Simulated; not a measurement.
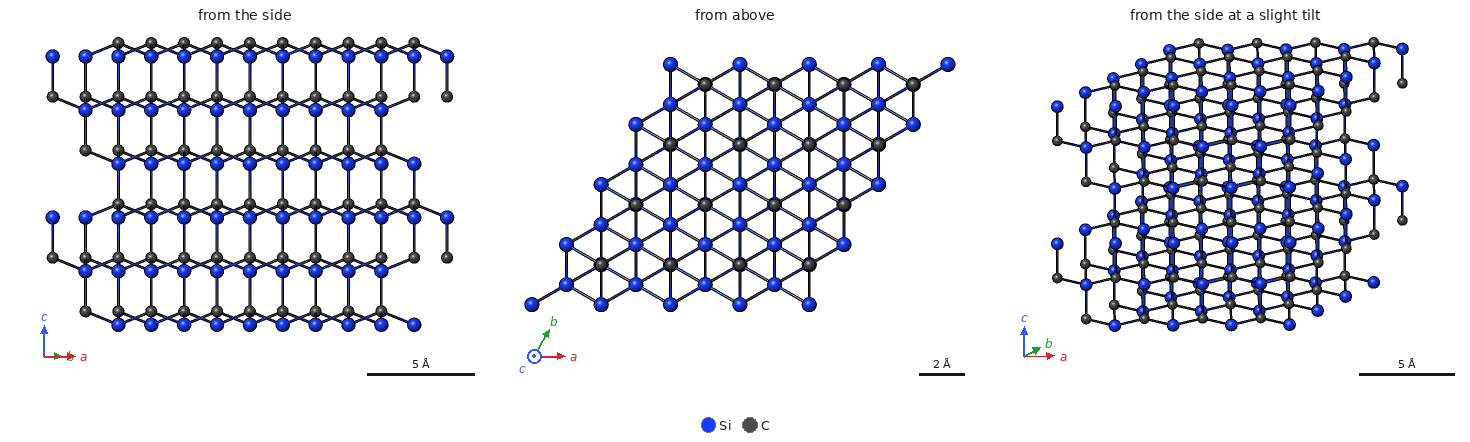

A ball-and-stick picture of a periodic slab, seen from the side, from above and from the side at a slight tilt. The surface normal points up in side views; the vacuum is left out. 4×4 cells are drawn in the plane, with atoms at the edges repeated.

The cell holds 6 Si, 6 C.

Which atoms form the outer planes?

The top face ends in C, the bottom face in Si. The faces differ, so the slab can carry a dipole.

Estimate the thickness.

About 13 Å from the lowest to the highest atom.

What is the stacking of atomic planes, top to bottom?

Twelve planes: C / Si / C / Si / C / Si / C / Si / C / Si / C / Si.

It goes back to a structure as deposited in the Crystallography Open Database. The crystal was then opened or pressed together across a cut. The program was used for an electronic-structure calculation on it.

At this level of theory the run's own cell isn't at rest (forces up to 2.8 eV/Å), so its distances can differ from those at equilibrium, the more so the softer the solid.

The PBE single point behind this (12 atoms in its input) took 9.1 s of wall time on 2 threads of Intel Xeon 6975P-C (Granite Rapids), with a peak memory of 0.5 GiB. The host was shared, so the time is rough. The program was a development build.
